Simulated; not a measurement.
This input was run:

```
crystal:
  lattice:
    - [4.6, 0.0, 0.0]
    - [0.0, 4.6, 0.0]
    - [0.0, 0.0, 4.6]
  atoms:
    - { symbol: "Y", position: [0.0, 0.0, 0.0] }
    - { symbol: In, position: [0.0, 0.5, 0.5] }
    - { symbol: In, position: [0.5, 0.0, 0.5] }
    - { symbol: In, position: [0.5, 0.5, 0.0] }
kpoints:
  mp_grid: { grid: [8, 8, 8] }
  band_path:
    path:
      - [0.0, 0.0, 0.0]
      - [0.0, 0.5, 0.0]
      - [0.5, 0.5, 0.0]
      - [0.0, 0.0, 0.0]
      - [0.5, 0.5, 0.5]
      - [0.0, 0.5, 0.0]
      - [0.5, 0.5, 0.5]
      - [0.5, 0.5, 0.0]
    npoints: 14
scf:
  occupations: { method: fermi_dirac, width: 0.08 }
hamiltonian:
  xc: pbe
  pseudopotentials: { kind: all_electron, lapw: { basis_error: 0.001 } }
output:
  forces: true
  stress: true
  eigenvalues: true
  populations: true
  dos: { projected: true, de: 0.2, e_range: [-14, 8] }
```

Run as:
```bash
dft run input.yaml --threads 1 --pin off --max-ram 4096MiB --backend cpu --events-out ev --progress --plain --runs-dir out
```

What does the calculation give for the electronic structure? The path is Γ–X–M–Γ–R–X–R–M.

A metal: 2 bands cross the Fermi level along this path. Bands cross the Fermi level on every line of the path. At M the nearest levels lie 0.38 eV below and 1.24 eV above the Fermi level.

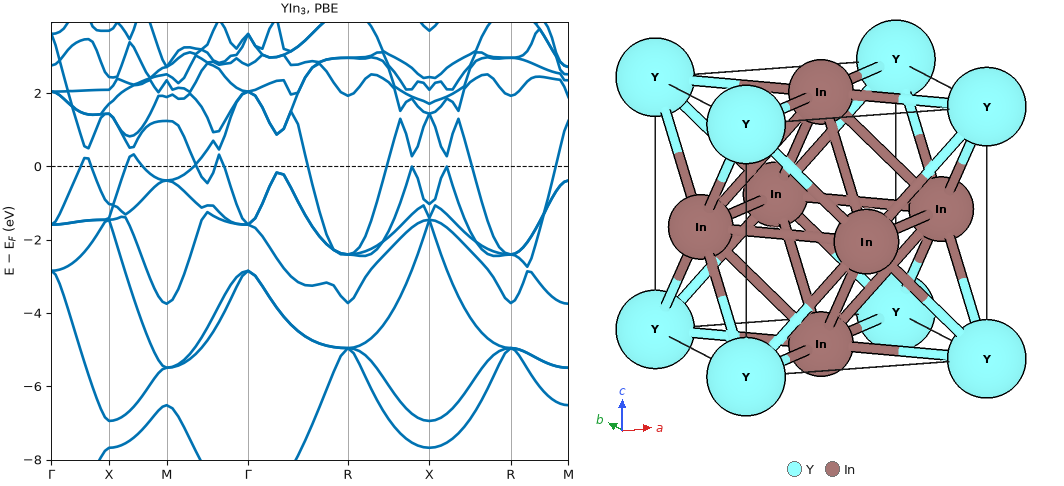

Band structure, beside the structure. Energies are counted from the Fermi level. The path runs straight from each named point to the next.

Time and hardware: the calculation behind this (4 atoms in its input) needed 54 s of wall time on one thread of Arm Neoverse V2, with a peak memory of 0.49 GiB. The host was shared, so the time is rough. The program was a development build.
